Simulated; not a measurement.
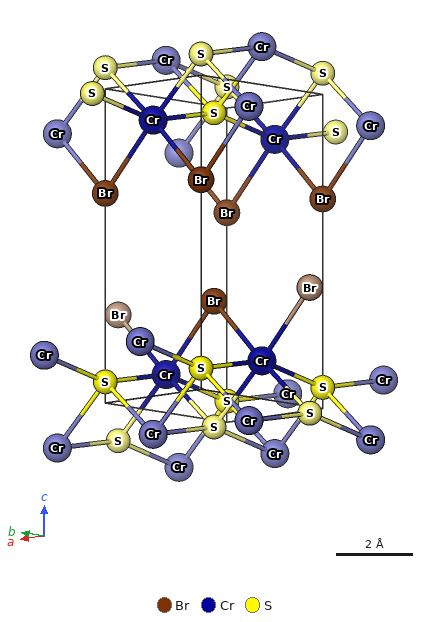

Fig. 1: The structure (ball-and-stick view of the cell of the calculation, seen at an oblique angle; neighbours outside the cell are drawn fainter). Near neighbours in the crystal (not all of them lie inside the picture): Br has 2 Cr at 2.49 Å; Cr has 2 Br at 2.49 Å and 4 S at 2.35 to 2.37 Å; S has 4 Cr at 2.35 to 2.37 Å.

**CrSBr: phonon calculation (part 1 of 2)**

The run: phonon calculation of CrSBr (Pmmn, 6 atoms in the cell). Method and program: DFT PBEsol, scalar-relativistic, plane waves, PAW, spin-polarised.

The structure derives from a Materials Project entry. It belongs to a series of runs on one base structure; here: phonons by finite displacements.

What the program printed:
```
Engine: dft, x86_64-unknown-linux-gnu
Pseudopotentials: kind: paw
Pseudopotential: Br, paw, valence charge 7, recommended cutoff 420 eV (normal), Br.paw
Pseudopotential: Cr, paw, valence charge 14, recommended cutoff 420 eV (normal), Cr.paw
Pseudopotential: S, paw, valence charge 6, recommended cutoff 420 eV (normal), S.paw
Functional definition: PBEsol
  exchange = pbesol_x
  correlation = pbesol_c
the saved state is of the input's cell: this run first makes a single point of that cell from it, for its supercell to start from
Crystal: 6 atoms, lattice volume = 136.310 Å³
Basis set: ecut = 420 eV, 2653 PW (Γ), exchange–correlation on 48×64×120 points (8 copies of the dense FFT grid, shifted against one another)
Bands: 36, of which v1, the nominal top of the filled ones, is band 27 counted from 1 (26 counted from 0)
Symmetry: 8 space group operations
Space group: Pmmn (ITA 59), of the structure as read, at distance tolerance 5.1e-5 Å
Magnetic group: BNS 59.405 (UNI 503), of the structure as read, at distance tolerance 5.1e-5 Å
k-points: 90 of 320
Non-local potential: Br, projectors of the file, l = 0: 2, l = 1: 2, l = 2: 2
Non-local potential: Cr, projectors of the file, l = 0: 3, l = 1: 2, l = 2: 3, l = 3: 1
Non-local potential: S, projectors of the file, l = 0: 2, l = 1: 2, l = 2: 2
PAW form: soft (Blöchl's): semilocal exchange-correlation on the pseudo side does not see the compensation charge
PAW frozen core: Br, regenerated for the run's functional, and the local potential with it (the file was generated under x = pbe(κ = 0.804, μ = 0.2195149727645171), c = pbe(β = 0.06672455060314922))
PAW frozen core: Cr, regenerated for the run's functional, and the local potential with it (the file was generated under x = pbe(κ = 0.804, μ = 0.2195149727645171), c = pbe(β = 0.06672455060314922))
PAW frozen core: S, regenerated for the run's functional, and the local potential with it (the file was generated under x = pbe(κ = 0.804, μ = 0.2195149727645171), c = pbe(β = 0.06672455060314922))
PAW one-centre angular grid: Br, 110 points (default); XC on 64 Gauss nodes
PAW one-centre angular grid: Cr, 590 points (default); XC on 64 Gauss nodes
PAW one-centre angular grid: S, 110 points (default); XC on 64 Gauss nodes
Initial density: read from a saved state, or passed on in memory by an earlier SCF of this step, an earlier step, the calling program or the single point that the run made first
Starting moments: Σ|m| = 5.82 μB on 2 of 6 sites; this step starts from the density that it was given
Initial wavefunctions: pseudopotential atomic-orbital guess
Functional: x = pbesol(κ = 0.804, μ = 0.12345679012345678), c = pbesol(β = 0.046)
SCF 1 converged in 5 iterations: F = -13945.535839 eV  dr2 = 3.00e-9
  greatest PAW one-centre occupation: 1.000 electrons in one spin orbital (limit 2), on the Cr atom at site 3 (counted from 0), in its partial waves of l = 0
Crystal: 24 atoms, lattice volume = 545.239 Å³
Basis set: ecut = 420 eV, 10641 PW (Γ), exchange–correlation on 96×128×120 points (8 copies of the dense FFT grid, shifted against one another)
Bands: 144, of which v1, the nominal top of the filled ones, is band 108 counted from 1 (107 counted from 0)
Symmetry: 32 space group operations
k-points: 27 of 80
Initial density: handed on by an earlier stage of this run
Starting moments: Σ|m| = 23.28 μB on 8 of 24 sites; this step starts from the density that it was given
Initial wavefunctions: those handed on with the density
SCF iter   1: F=—  HF=-55782.143354 eV  |F-HF|=—  |Δ(HF+E_count)|=         —  Δρ=8.27e-8 (↑8.27e-8 ↓6.62e-8)  dr2=5.76e-11  dr2_m=9.58e-13  M=24.000 μB ∫|m|=26.186 μB  β_m=0.30  ethr=1.00e-12  ⟨swp⟩=3.0  Hψ=19379  notcnv=0
preconditioner: auto → Resta (q_TF=auto, 2.338 Å⁻¹)  ε∞=6.6  [insulator: Δε(μ)=0.306 eV  Ē_g=8.251 eV  σ=0.050 eV  W_gap=1.00  n_scr=116 (ndim 8)  ℏωp=19.6 eV  f_vac=0.119  D(μ)=0.00/eV (n_scr^D=0)  ε∞_Penn≈6.6]
spin=Collinear: Resta preconditioning applied to the charge; magnetization (m = ρ↑ − ρ↓) channel mixes plain (no charge-response kernel on spin).
SCF iter   2: F=-55782.143354 eV  HF=-55782.143354 eV  |F-HF|=1.46e-11  |Δ(HF+E_count)|=  1.46e-11  Δρ=5.77e-8 (↑5.77e-8 ↓4.71e-8)  dr2=2.99e-11  dr2_m=3.91e-13  M=24.000 μB ∫|m|=26.186 μB  ethr=1.00e-12  ⟨swp⟩=3.0  Hψ=16625  notcnv=0
SCF 2 converged in 2 iterations: F = -55782.143354 eV  dr2 = 2.99e-11
[... from here on the iterations of each SCF are left out, up to the last one ...]
Symmetry: 1 space group operations
k-points: 42 of 80 (time reversal used)
spin=Collinear: Resta preconditioning applied to the charge; magnetization (m = ρ↑ − ρ↓) channel mixes plain (no charge-response kernel on spin).
SCF 3 converged in 13 iterations: F = -55782.143321 eV  dr2 = 2.84e-12
spin=Collinear: Resta preconditioning applied to the charge; magnetization (m = ρ↑ − ρ↓) channel mixes plain (no charge-response kernel on spin).
SCF 4 converged in 5 iterations: F = -55782.143327 eV  dr2 = 2.05e-12
spin=Collinear: Resta preconditioning applied to the charge; magnetization (m = ρ↑ − ρ↓) channel mixes plain (no charge-response kernel on spin).
SCF 5 converged in 14 iterations: F = -55782.143341 eV  dr2 = 1.71e-12
spin=Collinear: Resta preconditioning applied to the charge; magnetization (m = ρ↑ − ρ↓) channel mixes plain (no charge-response kernel on spin).
SCF 6 converged in 4 iterations: F = -55782.143339 eV  dr2 = 3.36e-12
preconditioner: auto → Resta (q_TF=auto, 2.338 Å⁻¹)  ε∞=6.6  [insulator: Δε(μ)=0.305 eV  Ē_g=8.251 eV  σ=0.050 eV  W_gap=1.00  n_scr=116 (ndim 8)  ℏωp=19.6 eV  f_vac=0.119  D(μ)=0.00/eV (n_scr^D=0)  ε∞_Penn≈6.6]
spin=Collinear: Resta preconditioning applied to the charge; magnetization (m = ρ↑ − ρ↓) channel mixes plain (no charge-response kernel on spin).
SCF 7 converged in 14 iterations: F = -55782.143318 eV  dr2 = 2.47e-12
  greatest PAW one-centre occupation: 1.000 electrons in one spin orbital (limit 2), on the Cr atom at site 9 (counted from 0), in its partial waves of l = 0
iter 1 solved again at ethr=1.00e-12 eV; its pass at ethr=3.10e-3 eV (dr2=2.04e-9 eV) is discarded
SCF iter   1: F=—  HF=-55782.143318 eV  |F-HF|=—  |Δ(HF+E_count)|=         —  Δρ=1.71e-6 (↑1.71e-6 ↓8.08e-7)  dr2=1.79e-9  dr2_m=6.64e-9  M=24.000 μB ∫|m|=26.185 μB  β_m=0.30  ethr=1.00e-12  ⟨swp⟩=3.0  Hψ=47211  notcnv=0  defer=859
spin=Collinear: Resta preconditioning applied to the charge; magnetization (m = ρ↑ − ρ↓) channel mixes plain (no charge-response kernel on spin).
SCF iter   2: F=—  HF=-55782.143318 eV  |F-HF|=—  |Δ(HF+E_count)|=   3.70e-9  Δρ=1.18e-6 (↑1.18e-6 ↓5.76e-7)  dr2=7.88e-10  dr2_m=3.34e-9  M=24.000 μB ∫|m|=26.185 μB  β_m=0.59  ethr=1.00e-12  ⟨swp⟩=2.0  Hψ=18563  notcnv=0  defer=859
SCF iter   3: F=—  HF=-55782.143318 eV  |F-HF|=—  |Δ(HF+E_count)|=   4.55e-9  Δρ=7.73e-7 (↑7.73e-7 ↓3.04e-7)  dr2=6.94e-9  dr2_m=4.11e-10  M=24.000 μB ∫|m|=26.185 μB  β_m=0.44  ethr=1.00e-12  ⟨swp⟩=2.0  Hψ=19396  notcnv=0  defer=859
SCF iter   4: F=—  HF=-55782.143318 eV  |F-HF|=—  |Δ(HF+E_count)|=  6.33e-10  Δρ=6.33e-8 (↑6.33e-8 ↓3.34e-8)  dr2=4.87e-11  dr2_m=2.60e-12  M=24.000 μB ∫|m|=26.185 μB  β_m=0.39  ethr=1.00e-12  ⟨swp⟩=2.0  Hψ=18937  notcnv=0  defer=859
SCF iter   5: F=-55782.143318 eV  HF=-55782.143318 eV  |F-HF|=4.37e-11  |Δ(HF+E_count)|=  1.46e-11  Δρ=2.37e-8 (↑2.37e-8 ↓1.67e-8)  dr2=4.60e-12  dr2_m=8.52e-13  M=24.000 μB ∫|m|=26.185 μB  ethr=1.00e-12  ⟨swp⟩=4.9  Hψ=45356  notcnv=0
SCF 8 converged in 5 iterations: F = -55782.143318 eV  dr2 = 4.60e-12
SCF converged after 2 iterations
Magnetization: 24.0000 μB (120.0000 up, 96.0000 down)
Absolute magnetization: 26.1742 μB (∫|ρ↑−ρ↓|, with the PAW one-centre terms)
Spin contamination: 0.4475 ħ² per cell (⟨S²⟩ above its minimum at these occupations)
Per-site moments (μB) at R_I (Å): [(0.01986663650179894, 1.0260664490179483), (0.01986663650179899, 1.0260664490179485), (2.647232225573546, 0.9714242644331871), (2.6472322255735454, 0.9714242644331866), (-0.0815543946664166, 0.9714242644331866), (-0.08155439466641676, 0.9714242644331871), (0.019866636501798977, 1.0260664490179483), (0.01986663650179898, 1.0260664490179485), (2.647232225573546, 0.9714242644331871), (2.647232225573545, 0.9714242644331866), (-0.08155439466641681, 0.9714242644331866), (-0.08155439466641684, 0.9714242644331871), (0.019866636501798925, 1.0260664490179483), (0.019866636501798967, 1.0260664490179485), (2.6472322255735454, 0.9714242644331869), (2.6472322255735454, 0.9714242644331866), (-0.08155439466641669, 0.9714242644331866), (-0.08155439466641667, 0.9714242644331869), (0.019866636501798988, 1.0260664490179483), (0.019866636501798998, 1.0260664490179485), (2.6472322255735454, 0.9714242644331869), (2.647232225573545, 0.9714242644331866), (-0.08155439466641674, 0.9714242644331866), (-0.08155439466641674, 0.9714242644331869)]
Free energy (F): -55782.143354 eV
Harris-Foulkes:  -55782.143354 eV  (|F-HF|=1.46e-11)
Internal energy: -55782.143354 eV  (E = F + TS)
E sigma→0 (E₀):  -55782.143354 eV
Entropy (-TS):   -0.000000 eV (-0.000 meV/atom)
Fermi energy:    6.288911 eV
--- Per-component energies (eV) ---
  E_band       = -2674.348292
  E_kinetic    = 4659.824464
  E_local      = -27538.702362  (includes V_loc(G=0)·N_el)
  E_nonlocal   = 1459.809119
  E_hartree    = 11874.154110
  E_xc         = -3962.745744
  E_vxc        = -2940.358141  (∫ρ·V_xc dr)
  E_paw        = -31651.338634  (= ΣΔE_a)
  E_vpaw       = -2063.232852  (= ΣTr[D̂ρ^β])
  E_aug_tail   = 0.002941  (compensation charges beyond the density's cutoff)
  E_ewald      = -10625.661001
  E_core_change = 2.513753  (= ΣΔE_core)
  E_smearing   = -0.000000  (= −TS)
  E_closure    = 0.000000  (closes the sum)
  Σ components = -55782.143354   (vs F -55782.143354, Δ=0.00e0)
--- Forces (eV/Å), atoms counted from 1 ---
  atom   1  Br    -0.00000000    -0.00000000     0.00056242
  atom   2  Br    -0.00000000     0.00000000    -0.00056242
  atom   3  Cr     0.00000000     0.00000000    -0.00006087
  atom   4  Cr     0.00000000    -0.00000000     0.00006087
  atom   5  S      0.00000000     0.00000000     0.00233310
  atom   6  S     -0.00000000    -0.00000000    -0.00233310
  atom   7  Br    -0.00000000    -0.00000000     0.00056242
  atom   8  Br    -0.00000000     0.00000000    -0.00056242
  atom   9  Cr     0.00000000     0.00000000    -0.00006087
  atom  10  Cr     0.00000000    -0.00000000     0.00006087
  atom  11  S      0.00000000     0.00000000     0.00233310
  atom  12  S      0.00000000    -0.00000000    -0.00233310
  atom  13  Br    -0.00000000    -0.00000000     0.00056242
  atom  14  Br    -0.00000000     0.00000000    -0.00056242
  atom  15  Cr    -0.00000000     0.00000000    -0.00006087
  atom  16  Cr    -0.00000000    -0.00000000     0.00006087
  atom  17  S     -0.00000000     0.00000000     0.00233310
  atom  18  S      0.00000000    -0.00000000    -0.00233310
  atom  19  Br     0.00000000    -0.00000000     0.00056242
  atom  20  Br    -0.00000000     0.00000000    -0.00056242
  atom  21  Cr    -0.00000000     0.00000000    -0.00006087
  atom  22  Cr    -0.00000000    -0.00000000     0.00006087
  atom  23  S      0.00000000     0.00000000     0.00233310
  atom  24  S      0.00000000    -0.00000000    -0.00233310
  max |Σ_I F_I| component: 7.45e-20 eV/Å
--- Band table (eV; the first three rows and the last of 54) ---
  k-point 0 ↑: bands = ["-66.5269", "-66.5261", "-66.5261", "-66.5253", "-66.5251", "-66.5251", "-66.5251", "-66.5251", "-38.0336", "-38.0306", "-38.0306", "-38.0279", "-38.0279", "-38.0257", "-38.0257", "-38.0208", "-38.0111", "-38.0047", "-38.0047", "-38.0037", "-38.0037", "-38.0030", "-38.0030", "-38.0011", "-37.9866", "-37.9866", "-37.9862", "-37.9862", "-37.9700", "-37.9670", "-37.9670", "-37.9640", "-9.2544", "-8.9907", "-8.9907", "-8.9054", "-8.5741", "-8.5741", "-8.5493", "-8.5493", "-7.9281", "-7.0752", "-7.0752", "-6.8235", "-6.8235", "-6.5459", "-6.5459", "-6.1225", "-0.4400", "-0.4400", "0.1813", "0.3804", "0.3804", "0.7061", "0.9190", "0.9190", "1.1218", "1.1218", "1.4010", "1.4991", "1.4991", "1.6028", "1.6028", "1.7180", "1.7180", "2.0219", "2.2013", "2.2013", "2.2869", "2.2869", "2.3246", "2.3246", "2.6401", "2.6401", "2.7314", "2.7314", "2.7676", "2.9007", "2.9007", "2.9412", "2.9963", "3.0834", "3.5716", "3.5716", "3.6784", "3.6784", "3.7325", "3.7640", "3.7640", "3.8251", "3.8251", "3.9017", "3.9017", "4.2792", "4.3575", "4.6164", "4.7988", "4.7988", "4.8012", "4.9165", "4.9165", "4.9480", "4.9878", "5.0370", "5.0370", "5.1911", "5.1911", "5.2140", "5.2140", "5.2582", "5.4681", "5.4681", "5.5098", "5.5098", "5.5134", "5.5134", "5.5762", "5.5762", "5.8374", "5.9374", "6.4926", "6.4926", "6.5593", "6.6194", "7.8587", "7.8587", "7.8742", "8.0149", "8.0297", "8.0297", "8.2004", "8.2004", "8.4625", "8.4625", "8.5064", "8.5064", "10.7215", "10.7259", "11.0706", "11.0706", "11.3634", "11.3634", "11.6310", "11.6310"]
```

The PBEsol phonon run behind this took 33 min of wall time on 4 threads of Intel Xeon at 2.5 GHz (Skylake/Cascade Lake), with a peak memory of 6.1 GiB. Launch command: `dft run input.yaml --threads 4 --pin off --max-ram 7168MiB --backend cpu --events-out ev --progress --plain --runs-dir out`. The host was shared, so the time is rough. The program was a development build.
